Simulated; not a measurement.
# Single-point calculation of MoTe2 (part 1 of 2)

System: MoTe2 (P-3m1, 54 atoms in the cell).
Method: DFT PBE, scalar-relativistic, plane waves, PAW, no spin polarisation.

The structure derives from a Materials Project entry. Figures and captions count atoms from 1; the log counts them from 0 in places.

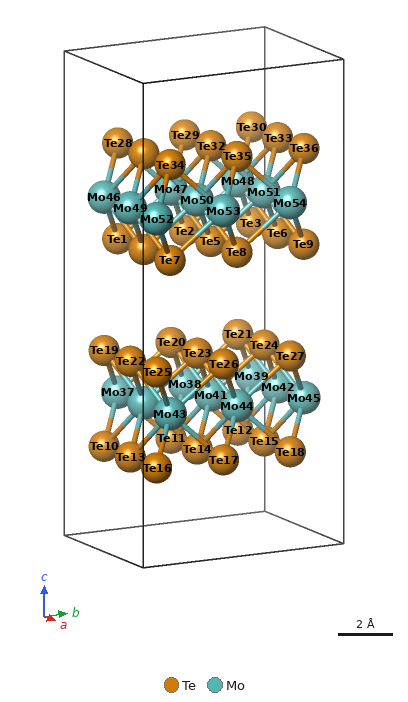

**Figure 1.** The input geometry (ball-and-stick view of the cell of the calculation, with the vacuum cut short, seen slightly off an axis; atoms are numbered from 1 in the order of the input). An atom can appear more than once, as a periodic image.

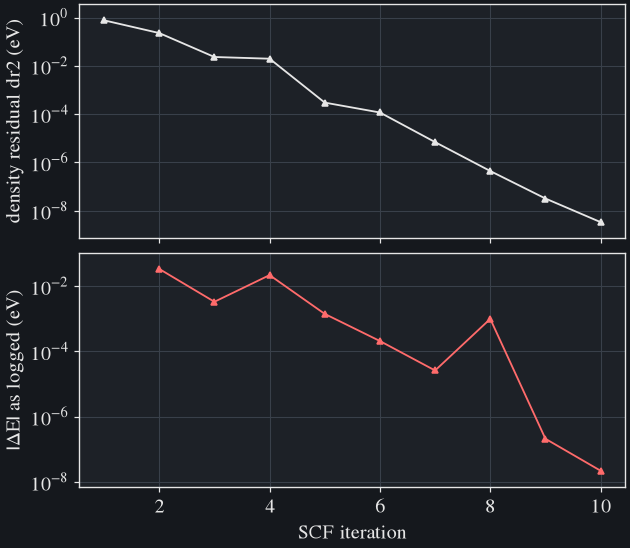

**Figure 2.** Convergence of the self-consistent field: density residual dr2 and size of the energy change against the SCF iteration. The residual falls at every step.

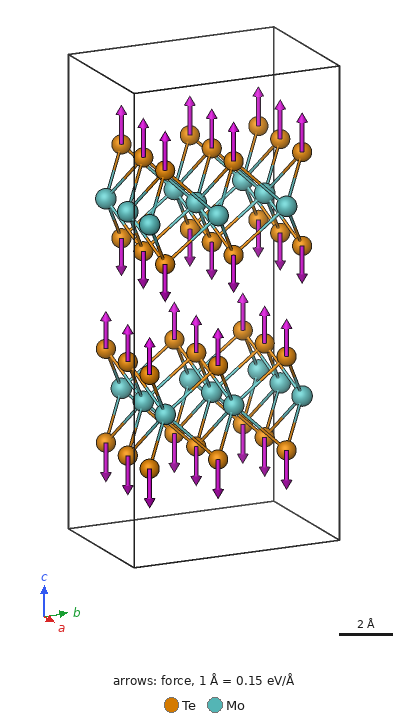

**Figure 3.** Forces on the atoms as pink arrows (ball-and-stick view of the cell of the calculation, with the vacuum cut short, seen slightly off an axis); the smallest are left out. The largest act on Te10, Te11, Te12, Te13, Te14, Te15 and 12 more (0.23 eV/Å); Te1, Te2, Te3, Te4, Te5, Te6 and 12 more (0.22 eV/Å). Atoms are counted from 1 in the order of the input and aren't labelled in the picture. The geometry is not a stationary point of this energy.

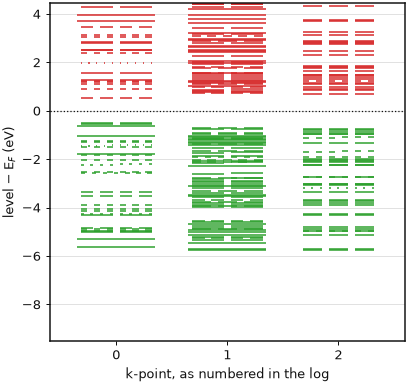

**Figure 4.** Kohn–Sham levels near the Fermi level (dotted) at the few k-points that the log prints; levels within 0.02 eV of each other stand side by side. Among these points the highest filled and lowest empty levels are 1.03 eV apart, which is the gap on the mesh.

The input that produced these results follows, with the program's output.

### Input
```yaml
crystal:
  lattice:
    - [10.681175, 0.0, 0.0]
    - [-5.340588, 9.250169, 0.0]
    - [0.0, 0.0, 24.811262]
  atoms:
    - { symbol: Te, position: [0.111111, 0.222222, 0.079371] }
    - { symbol: Te, position: [0.111111, 0.555556, 0.079371] }
    - { symbol: Te, position: [0.111111, 0.888889, 0.079371] }
    - { symbol: Te, position: [0.444444, 0.222222, 0.079371] }
    - { symbol: Te, position: [0.444444, 0.555556, 0.079371] }
    - { symbol: Te, position: [0.444444, 0.888889, 0.079371] }
    - { symbol: Te, position: [0.777778, 0.222222, 0.079371] }
    - { symbol: Te, position: [0.777778, 0.555556, 0.079371] }
    - { symbol: Te, position: [0.777778, 0.888889, 0.079371] }
    - { symbol: Te, position: [0.222222, 0.111111, 0.776361] }
    - { symbol: Te, position: [0.222222, 0.444444, 0.776361] }
    - { symbol: Te, position: [0.222222, 0.777778, 0.776361] }
    - { symbol: Te, position: [0.555556, 0.111111, 0.776361] }
    - { symbol: Te, position: [0.555556, 0.444444, 0.776361] }
    - { symbol: Te, position: [0.555556, 0.777778, 0.776361] }
    - { symbol: Te, position: [0.888889, 0.111111, 0.776361] }
    - { symbol: Te, position: [0.888889, 0.444444, 0.776361] }
    - { symbol: Te, position: [0.888889, 0.777778, 0.776361] }
    - { symbol: Te, position: [0.222222, 0.111111, 0.920629] }
    - { symbol: Te, position: [0.222222, 0.444444, 0.920629] }
    - { symbol: Te, position: [0.222222, 0.777778, 0.920629] }
    - { symbol: Te, position: [0.555556, 0.111111, 0.920629] }
    - { symbol: Te, position: [0.555556, 0.444444, 0.920629] }
    - { symbol: Te, position: [0.555556, 0.777778, 0.920629] }
    - { symbol: Te, position: [0.888889, 0.111111, 0.920629] }
    - { symbol: Te, position: [0.888889, 0.444444, 0.920629] }
    - { symbol: Te, position: [0.888889, 0.777778, 0.920629] }
    - { symbol: Te, position: [0.111111, 0.222222, 0.223639] }
    - { symbol: Te, position: [0.111111, 0.555556, 0.223639] }
    - { symbol: Te, position: [0.111111, 0.888889, 0.223639] }
    - { symbol: Te, position: [0.444444, 0.222222, 0.223639] }
    - { symbol: Te, position: [0.444444, 0.555556, 0.223639] }
    - { symbol: Te, position: [0.444444, 0.888889, 0.223639] }
    - { symbol: Te, position: [0.777778, 0.222222, 0.223639] }
    - { symbol: Te, position: [0.777778, 0.555556, 0.223639] }
    - { symbol: Te, position: [0.777778, 0.888889, 0.223639] }
    - { symbol: Mo, position: [0.111111, 0.222222, 0.848459] }
    - { symbol: Mo, position: [0.111111, 0.555556, 0.848459] }
    - { symbol: Mo, position: [0.111111, 0.888889, 0.848459] }
    - { symbol: Mo, position: [0.444444, 0.222222, 0.848459] }
    - { symbol: Mo, position: [0.444444, 0.555556, 0.848459] }
    - { symbol: Mo, position: [0.444444, 0.888889, 0.848459] }
    - { symbol: Mo, position: [0.777778, 0.222222, 0.848459] }
    - { symbol: Mo, position: [0.777778, 0.555556, 0.848459] }
    - { symbol: Mo, position: [0.777778, 0.888889, 0.848459] }
    - { symbol: Mo, position: [0.222222, 0.111111, 0.151541] }
    - { symbol: Mo, position: [0.222222, 0.444444, 0.151541] }
    - { symbol: Mo, position: [0.222222, 0.777778, 0.151541] }
    - { symbol: Mo, position: [0.555556, 0.111111, 0.151541] }
    - { symbol: Mo, position: [0.555556, 0.444444, 0.151541] }
    - { symbol: Mo, position: [0.555556, 0.777778, 0.151541] }
    - { symbol: Mo, position: [0.888889, 0.111111, 0.151541] }
    - { symbol: Mo, position: [0.888889, 0.444444, 0.151541] }
    - { symbol: Mo, position: [0.888889, 0.777778, 0.151541] }
basis:
  ecutwfc: 420
  fft_grid_basis: typed
kpoints:
  mp_grid: { grid: [3, 3, 1] }
hamiltonian:
  xc: pbe
  pseudopotentials: { kind: paw }
scf:
  occupations: { method: gaussian, width: 0.05 }
output:
  forces: true
  stress: false
  eigenvalues: true
  bader: false
  write_density: true
  volumetric_format: npy
```

Run as:
```bash
dft run input.yaml --threads 8 --pin off --max-ram 16384MiB --backend cpu --events-out ev --progress --plain --runs-dir out
```

### Log
```
Warning: the atoms were moved onto the symmetric positions of the space group found under crystal.symmetry.tolerance 1.0e-5 (fractional; no operation is sought that the atoms, as they stand in a round, miss by more than twice it, and no atom is moved by as much as it), and the run uses the moved positions. Before a round's move an operation carried an atom to 1.42e-5 Å from where it should land, the largest such distance. Atom 4 (counting from 0) moved farthest, by 8.22e-6 Å; the longest move in fractions of the cell, of whichever atom, is 0.06 of the tolerance, in 1 round. To run the atoms as typed, lower crystal.symmetry.tolerance until the operations that they miss are no longer found, or set crystal.symmetry.detect: false (a key that needs symmetry detection or time reversal refuses this as the deck is read). The positions used, in the order of the run's atom list: position: [0.11111111111111112, 0.22222222222222224, 0.079371]; position: [0.11111111111111112, 0.5555555555555556, 0.079371]; position: [0.11111111111111112, 0.888888888888889, 0.079371]; position: [0.4444444444444445, 0.22222222222222224, 0.079371]; position: [0.4444444444444445, 0.5555555555555556, 0.079371]; position: [0.4444444444444445, 0.888888888888889, 0.079371]; position: [0.7777777777777778, 0.22222222222222224, 0.079371]; position: [0.7777777777777778, 0.5555555555555556, 0.079371]; position: [0.7777777777777778, 0.888888888888889, 0.079371]; position: [0.22222222222222224, 0.11111111111111112, 0.776361]; position: [0.22222222222222224, 0.4444444444444445, 0.776361]; position: [0.22222222222222224, 0.7777777777777778, 0.776361]; position: [0.5555555555555556, 0.11111111111111112, 0.776361]; position: [0.5555555555555556, 0.4444444444444445, 0.776361]; position: [0.5555555555555556, 0.7777777777777778, 0.776361]; position: [0.888888888888889, 0.11111111111111112, 0.776361]; position: [0.888888888888889, 0.4444444444444445, 0.776361]; position: [0.888888888888889, 0.7777777777777778, 0.776361]; position: [0.22222222222222224, 0.11111111111111112, 0.920629]; position: [0.22222222222222224, 0.4444444444444445, 0.920629]; position: [0.22222222222222224, 0.7777777777777778, 0.920629]; position: [0.5555555555555556, 0.11111111111111112, 0.920629]; position: [0.5555555555555556, 0.4444444444444445, 0.920629]; position: [0.5555555555555556, 0.7777777777777778, 0.920629]; position: [0.888888888888889, 0.11111111111111112, 0.920629]; position: [0.888888888888889, 0.4444444444444445, 0.920629]; position: [0.888888888888889, 0.7777777777777778, 0.920629]; position: [0.11111111111111112, 0.22222222222222224, 0.223639]; position: [0.11111111111111112, 0.5555555555555556, 0.223639]; position: [0.11111111111111112, 0.888888888888889, 0.223639]; position: [0.4444444444444445, 0.22222222222222224, 0.223639]; position: [0.4444444444444445, 0.5555555555555556, 0.223639]; position: [0.4444444444444445, 0.888888888888889, 0.223639]; position: [0.7777777777777778, 0.22222222222222224, 0.223639]; position: [0.7777777777777778, 0.5555555555555556, 0.223639]; position: [0.7777777777777778, 0.888888888888889, 0.223639]; position: [0.11111111111111112, 0.22222222222222224, 0.848459]; position: [0.11111111111111112, 0.5555555555555556, 0.848459]; position: [0.11111111111111112, 0.888888888888889, 0.848459]; position: [0.4444444444444445, 0.22222222222222224, 0.848459]; position: [0.4444444444444445, 0.5555555555555556, 0.848459]; position: [0.4444444444444445, 0.888888888888889, 0.848459]; position: [0.7777777777777778, 0.22222222222222224, 0.848459]; position: [0.7777777777777778, 0.5555555555555556, 0.848459]; position: [0.7777777777777778, 0.888888888888889, 0.848459]; position: [0.22222222222222224, 0.11111111111111112, 0.151541]; position: [0.22222222222222224, 0.4444444444444445, 0.151541]; position: [0.22222222222222224, 0.7777777777777778, 0.151541]; position: [0.5555555555555556, 0.11111111111111112, 0.151541]; position: [0.5555555555555556, 0.4444444444444445, 0.151541]; position: [0.5555555555555556, 0.7777777777777778, 0.151541]; position: [0.888888888888889, 0.11111111111111112, 0.151541]; position: [0.888888888888889, 0.4444444444444445, 0.151541]; position: [0.888888888888889, 0.7777777777777778, 0.151541]; The lattice was moved too: crystal.lattice keeps the space group found at crystal.symmetry.tolerance 1.0e-5 only nearly: the operation that it misses by the most changes a squared length by the fraction 1.08e-7. The run uses the lattice that is a stretch of the typed one, with no rotation, onto the one that keeps every operation to a double's rounding (on a very oblique basis the stretch itself rounds by more); the deck's lattice vector that moved farthest moved by 2.95e-7 Å. To run the lattice as typed, set crystal.symmetry.tolerance under 3.38e-8, the least fraction by which an operation that the lattice misses changes a squared length (the same key also sets how far an atom may lie from its image, so lowering it can lose operations that the atoms keep only within it), or set crystal.symmetry.detect: false, as for the atoms. crystal.lattice made exact, in Å and degrees: [[10.681175062199536, 2.886751349436023e-7, 0.0], [-5.340587781099767, 9.250168801796061, 0.0], [0.0, 0.0, 24.811262]]. Pasted over the deck's crystal.lattice, beside positions in fractional coordinates, it runs the same cell (given as lengths and angles, that cell in the form's own orientation, a rigid turn of the misfit's size from the one run here, for which a checkpoint.post_process_only pass over this run's state can be refused: where this run relaxes nothing, give such a pass this deck's own crystal.lattice, as typed; behind a relaxation, as crystal.lattice, the state's own cell, identity.cell in its checkpoint.json), and a matrix so pasted ends this notice, except on a very skew basis of the lattice, where the rounding of the pasted numbers themselves can read as a misfit: the cell is then moved again, and that move is told again. The lattice as run is in this notice's lattice.as_run_ang field (Run.prep()["deck_notices"] in Python, the deck_notice line of an events file, deck_notices of dft run --dry-run=json, or deck_notices in record.json in the deck's checkpoint.write directory).
Engine: dft, aarch64-unknown-linux-gnu
Pseudopotentials: kind: paw
Pseudopotential: Te, paw, valence charge 16, recommended cutoff 420 eV (normal), Te.paw
Pseudopotential: Mo, paw, valence charge 14, recommended cutoff 420 eV (normal), Mo.paw
Functional definition: PBE
  parameter kappa = 0.804
  parameter beta = 0.06672455060314922
  exchange = pbe_x(kappa = kappa, mu = beta*pi^2/3)
  correlation = pbe_c(beta = beta)
Crystal: 54 atoms, lattice volume = 2451.419 Å³
Basis set: ecut = 420 eV, 47837 PW (Γ), exchange–correlation on 144×144×360 points (8 copies of the dense FFT grid, shifted against one another)
Bands: 497, of which v1, the nominal top of the filled ones, is band 414 counted from 1 (413 counted from 0)
Symmetry: 108 space group operations
Space group: P-3m1 (ITA 164), of the structure as read, at distance tolerance 1.3e-4 Å
k-points: 3 of 9
Non-local potential: Te, projectors of the file, l = 0: 2, l = 1: 2, l = 2: 2, l = 3: 2
Non-local potential: Mo, projectors of the file, l = 0: 3, l = 1: 2, l = 2: 2, l = 3: 1
PAW form: soft (Blöchl's): semilocal exchange-correlation on the pseudo side does not see the compensation charge
PAW one-centre angular grid: Te, 590 points (default); XC on 64 Gauss nodes
PAW one-centre angular grid: Mo, 590 points (default); XC on 64 Gauss nodes
Initial density: superposition of atomic densities (neutral atoms: chi_scale 0, normalization atom), corrected by the library's trained network
Initial wavefunctions: pseudopotential atomic-orbital guess
Functional: x = pbe(κ = 0.804, μ = 0.2195149727645171), c = pbe(β = 0.06672455060314922)
```

Timing: the run behind this (54 atoms in its input) took 60 s (wall time) on 8 threads of Arm Neoverse V2, with a peak memory of 14 GiB. The host was shared, so the time is rough. The program was a development build.
